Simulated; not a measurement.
# Band-structure calculation, with input and output: LaTaO$_{4}$ (part 2 of 2)

The same run, continued: LaTaO$_{4}$ (Cmc2₁, 12 atoms in the cell); DFT r2SCAN, scalar-relativistic, plane waves, PAW, no spin polarisation; cutoff 500 eV, 6×6×4 k-mesh, Gaussian smearing of 0.05 eV. The structure derives from an entry of the Crystallography Open Database.

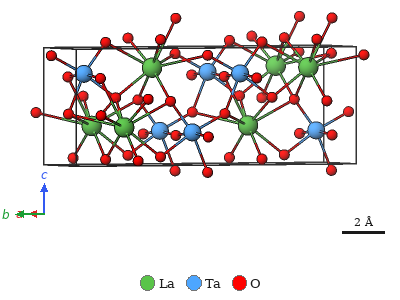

*The input geometry (ball-and-stick view of the cell 2 times as large as that of the calculation, set on its symmetry axes, seen at an oblique angle; bonded neighbours outside the cell are drawn too).*

Output, continued:
```
--- Löwdin populations: 12 sites ---
  site symbol       q [e]
     0     La      9.8849
     1     La      9.8849
     2     Ta     11.2112
     3     Ta     11.2112
     4      O      6.6302
     5      O      6.6302
     6      O      6.6404
     7      O      6.6404
     8      O      6.7211
     9      O      6.7211
    10      O      6.7339
    11      O      6.7339
  spilling = 0.003715 (of n_electrons = 96.000000)
--- Occupation matrices: 2 shells (Löwdin-built; ε = 2.00e-2, provisional) ---
  La0 f_4F: site group Cs (m)
  La0 f_4F -      Tr n = 0.1331  λ = 0.009 0.010 0.013 0.014 0.018 0.024 0.045  [6× xz2 0.17 A'(0.50) | z(x2-y2) 0.86 A'(1.00)]
  La1 f_4F: site group Cs (m)
  La1 f_4F -      Tr n = 0.1331  λ = 0.009 0.010 0.013 0.014 0.018 0.024 0.045  [6× xz2 0.17 A'(0.50) | z(x2-y2) 0.86 A'(1.00)]
  Tr n, λ and their labels are of the run-group-symmetrised matrices; stabiliser: 8 of 8 elements of G0×{1,Θ} (closed), max defect 1.4e-16 at τ = 4.2e-3
```

File populations.tsv:
```
# site	symbol	l	j	q
# orbitals = lowdin
# n_electrons = 96.000000
# spilling = 0.003715
# projection_atom_La: [Kr 4d10] 4f0 5s2 5p6 5d1 6s2
0	La	0_5S	-	1.948662
0	La	0_6S	-	0.311366
0	La	1_5P	-	5.960203
0	La	2_5D	-	1.398421
0	La	3_4F	-	0.266252
1	La	0_5S	-	1.948662
1	La	0_6S	-	0.311366
1	La	1_5P	-	5.960203
1	La	2_5D	-	1.398421
1	La	3_4F	-	0.266252
2	Ta	0_5S	-	1.956331
2	Ta	0_6S	-	0.451440
2	Ta	1_5P	-	5.979410
2	Ta	2_5D	-	2.824040
3	Ta	0_5S	-	1.956331
3	Ta	0_6S	-	0.451440
3	Ta	1_5P	-	5.979410
3	Ta	2_5D	-	2.824040
4	O	0_2S	-	1.704803
4	O	1_2P	-	4.925402
5	O	0_2S	-	1.704803
5	O	1_2P	-	4.925402
6	O	0_2S	-	1.721847
6	O	1_2P	-	4.918563
7	O	0_2S	-	1.721847
7	O	1_2P	-	4.918563
8	O	0_2S	-	1.725760
8	O	1_2P	-	4.995307
9	O	0_2S	-	1.725760
9	O	1_2P	-	4.995307
10	O	0_2S	-	1.740080
10	O	1_2P	-	4.993786
11	O	0_2S	-	1.740080
11	O	1_2P	-	4.993786
```

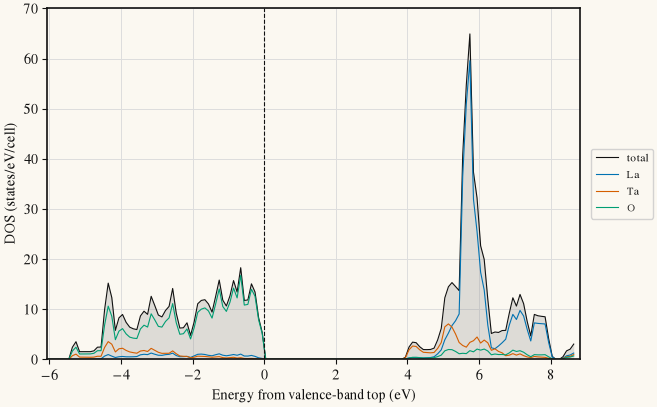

*Density of states (projected on Löwdin-orthogonalised atomic shells), with energies from the valence-band top.*

There is a gap of 3.89 eV on the k-point mesh.

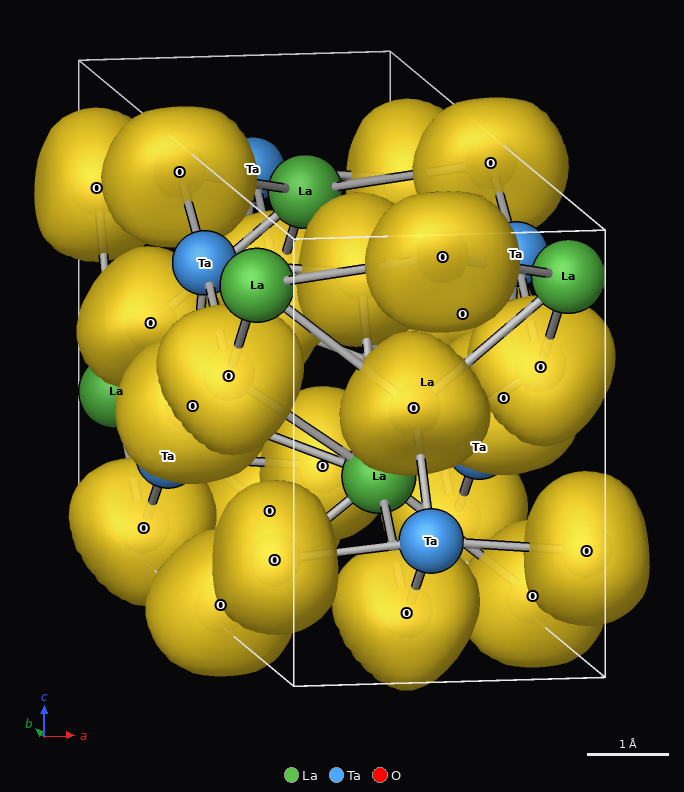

*Isosurface of the ELF at 0.65 (yellow), seen slightly off an axis. Only the valence region is drawn (cores and ρ < 0.01 e/Å³ removed). Sticks mark near contacts. The outline is the cell set on symmetry axes.*

Values along some short contacts: Ta–O (1.90 Å): the ELF peaks at about 0.80 in the valence shell of O, 0.6 Å from its nucleus, and drops to about 0.25 between the two atoms. La–O (2.39 Å): the ELF peaks at about 0.85 in the valence shell of O, 0.6 Å from its nucleus, and drops to about 0.20 between the two atoms. The plotted fields are those of the smooth pseudo-waves, so they aren't physical inside the PAW spheres.

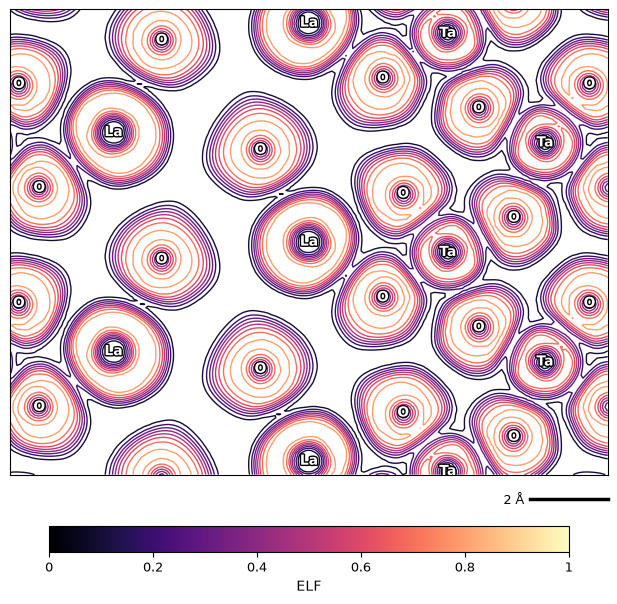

*Electron localisation function on the (100) plane of the conventional cell.*

Atoms in the plane: La, Ta and O. Ta–O (1.90 Å): the ELF peaks at about 0.80 in the valence shell of O, 0.6 Å from its nucleus, and drops to about 0.25 between the two atoms. La–O (2.39 Å): the ELF peaks at about 0.85 in the valence shell of O, 0.6 Å from its nucleus, and drops to about 0.20 between the two atoms. Ta–O (2.04 Å): the ELF peaks at about 0.80 in the valence shell of O, 0.6 Å from its nucleus, and drops to about 0.20 between the two atoms. Ta–O (2.10 Å): the ELF peaks at about 0.85 in the valence shell of O, 0.6 Å from its nucleus, and drops to about 0.20 between the two atoms. The strong features right at La and Ta lie inside the PAW spheres (semicore, d or f shells) and say nothing about bonding.

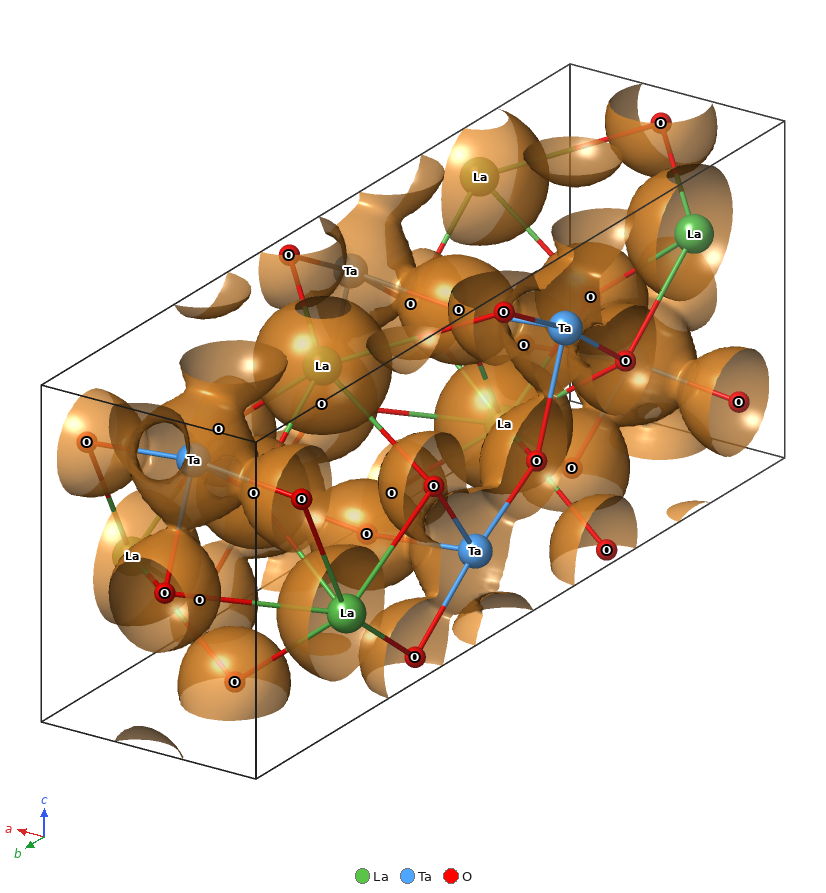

*Isosurface of the valence electron density at 0.6 e/Å³ (orange), seen at an oblique angle. Sticks mark near contacts. The outline is the cell set on symmetry axes.*

At this value the density is joined into sheets; it holds about 75 % of the electrons treated as valence (semicore included). It is pinched off along the La–O (2.39 Å) contacts. On the grid the lowest density along these lines, outside the cores, is 1.1 e/Å³ (Ta–O, 1.90 Å), 0.44 e/Å³ (La–O, 2.39 Å), 0.85 e/Å³ (Ta–O, 1.98 Å) and 0.77 e/Å³ (Ta–O, 2.04 Å).

The run was set up as follows.

The input:
```yaml
crystal:
  lattice:
    - [1.9760758635, -7.3562355513, 0.0]
    - [1.9760758635, 7.3562355513, 0.0]
    - [0.0, 0.0, 5.6490209508]
  atoms:
    - { symbol: La, position: [0.8287436255, 0.1712563745, 0.828215667] }
    - { symbol: La, position: [0.1712563745, 0.8287436255, 0.328215667] }
    - { symbol: Ta, position: [0.5851360236, 0.4148639764, 0.7810008364] }
    - { symbol: Ta, position: [0.4148639764, 0.5851360236, 0.2810008364] }
    - { symbol: O, position: [0.6989642364, 0.3010357636, 0.5745945937] }
    - { symbol: O, position: [0.3010357636, 0.6989642364, 0.0745945937] }
    - { symbol: O, position: [0.6632260181, 0.3367739819, 0.0478878304] }
    - { symbol: O, position: [0.3367739819, 0.6632260181, 0.5478878304] }
    - { symbol: O, position: [0.0864940884, 0.9135059116, 0.7481312935] }
    - { symbol: O, position: [0.9135059116, 0.0864940884, 0.2481312935] }
    - { symbol: O, position: [0.5307045733, 0.4692954267, 0.4381697789] }
    - { symbol: O, position: [0.4692954267, 0.5307045733, 0.9381697789] }
basis:
  ecutwfc: 500
  ecutrho_ratio: 4
kpoints:
  mp_grid: { grid: [6, 6, 4] }
  band_path:
    path:
      - [[0.0, 0.0, 0.0], [-0.5, 0.5, 0.0], [-0.26803998, 0.73196002, 0.0]]
      - [[0.26803998, 0.26803998, 0.0], [0.0, 0.0, 0.0], [0.0, 0.0, 0.5], [0.26803998, 0.26803998, 0.5]]
      - [[-0.26803998, 0.73196002, 0.5], [-0.5, 0.5, 0.5], [-0.5, 0.5, 0.0]]
      - [[0.0, 0.0, 0.0], [0.0, 0.5, 0.0], [0.0, 0.5, 0.5], [0.0, 0.0, 0.5], [-0.5, 0.5, 0.5]]
    npoints: 10
hamiltonian:
  xc: r2scan
scf:
  occupations: { method: gaussian, width: 0.05 }
  n_extra_bands: 37
output:
  forces: true
  stress: true
  eigenvalues: true
  populations: true
  hubbard: { sites: [{ species: La, l: f }] }
  dos: { projected: true, de: 0.02, nscf_kmesh: { grid: [9, 9, 6] } }
  bader: false
  write_density: true
  write_potential: true
  elf: true
  volumetric_format: npy
```

Run as:
```bash
dft run input.yaml --threads 4 --pin off --max-ram 8192MiB --backend cpu --events-out ev --progress --plain --runs-dir out
```

Summary:

```json
{"quantity": "outcome", "value": "converged"}
{"quantity": "space group (tolerance 0.01 Å)", "value": "Cmc2₁ (36)"}
{"quantity": "electrons treated", "value": "96"}
{"quantity": "free energy", "value": "−36988.0549 eV"}
{"quantity": "Fermi energy", "value": "11.082 eV"}
{"quantity": "gap on the k-point mesh", "value": "3.89 eV"}
{"quantity": "gap on the band path", "value": "3.89 eV"}
{"quantity": "pressure", "value": "0.00 GPa"}
{"quantity": "largest force (length of the vector)", "value": "0.003 eV/Å"}
{"quantity": "hardware", "value": "4 threads of Arm Neoverse V2, 24 GiB of memory available, shared host"}
{"quantity": "wall time", "value": "2.2 min (CPU time 8.6 min)"}
{"quantity": "peak memory", "value": "2 GiB"}
```

Remarks:

Spin–orbit coupling is left out, which matters for Ta.
